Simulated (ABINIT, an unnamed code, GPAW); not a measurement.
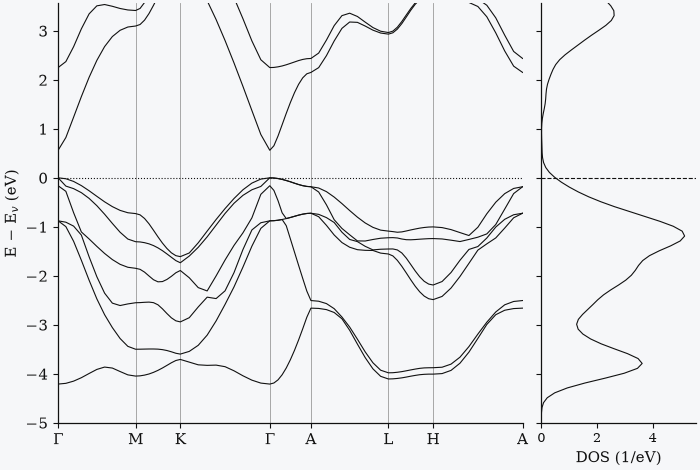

Band structure and density of states. Energies are counted from the top of the valence band. The path runs straight from each named point to the next. The DOS curve is built from the levels of the k mesh with Gaussians 0.55 eV wide, which also blur the band edges; ripples of that width can come from the mesh.

Which system does the plot belong to?
A. bcc Li, space group Im-3m (No. 229), 1 atom in the primitive cell (cubic a = 3.509 Å); BLYP
B. Cd₂SeS, space group P3m1 (No. 156), 4 atoms in the cell (a = 4.298 Å, c = 7.008 Å (hexagonal axes)); PBEsol
C. CdI2-type PdTe₂, space group P-3m1, 3 atoms in the cell (a = 4.037 Å, c = 5.126 Å (hexagonal axes)); rPW86PBE
D. zincblende ZnSe, space group F-43m, 2 atoms in the primitive cell (cubic a = 5.668 Å); BLYP

B. The material is gapped. The gap along this path is 0.56 eV and direct: both edges lie at Γ. Two bands meet at the valence-band top at Γ: it is doubly degenerate (spin aside). The next level lies only 0.16 eV lower. The direct gaps are 3.83 eV at M, 2.33 eV at A and 0.56 eV at Γ. A hexagonal (primitive) lattice: the path Γ–M–K–Γ–A–L–H–A runs through the special points of its Brillouin zone.

Level of theory: PBEsol, all-electron LAPW, no spin polarisation, no spin-orbit coupling, 7×7×4 k mesh, Fermi-Dirac smearing of 0.05 eV; code unnamed.

Spin-orbit coupling is left out, which matters for Se. LDA, GGA and most meta-GGA functionals understate gaps. The cell comes from a database of computed structures, and whether it is the stable form of this composition wasn't checked.

Timing: PBEsol band structure in the unnamed code (4 atoms), 30 s on 2 threads. Time covers all that its run computed. The hosts were shared, and the unnamed code was a development build.
